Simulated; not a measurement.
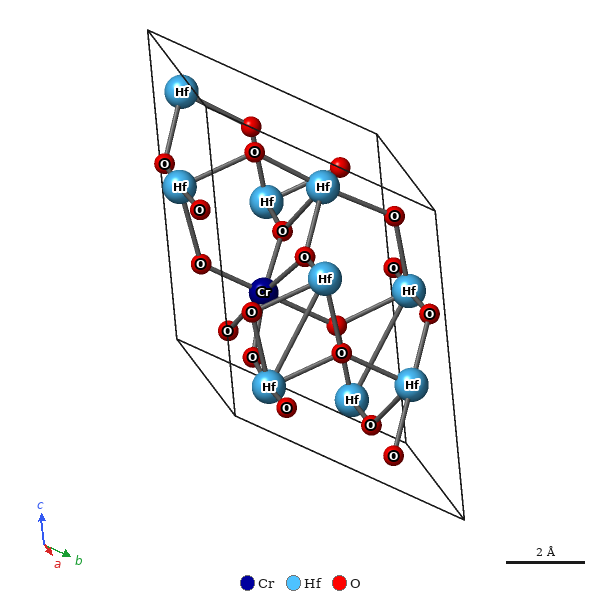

View slightly off an axis, drawn as a ball-and-stick model. The supercell is drawn as a box. The host is HfO$_{2}$, in a cell of 24 sites, and the cell is neutral.

What kind of defect was put in?

Answer. Chromium on a hafnium site (a substitutional impurity). It is bonded to six O in a distorted octahedral arrangement at about 1.9 to 2.2 Å. Some metal-metal contacts may not be counted.

Run with DFT PBEsol, scalar-relativistic, plane waves, PAW and these settings: plane waves up to 420 eV, a 2×2×2 sampling of the Brillouin zone, Gaussian smearing of 0.01 eV, collinear spins.

Is there a net spin in the supercell?

Answer. Yes, a net moment of 2.0 μB per cell in this solution.

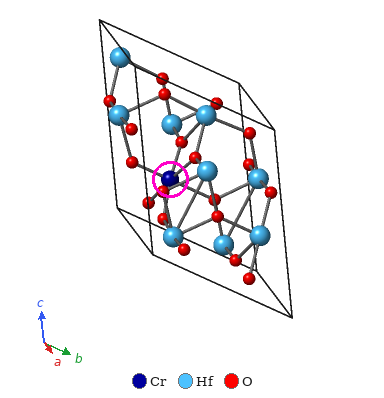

The same cell with a ring at the defect's site.

The atoms were relaxed in the host's cell with DFT PBEsol, scalar-relativistic, plane waves, PAW.

The PBEsol relaxation behind this (24 atoms in its input) needed 17 s (wall time) on 4 threads of AMD EPYC 9R45 (Zen 5), with a peak memory of 1.7 GiB. The machine was shared, so the time is rough. The program was a development build.
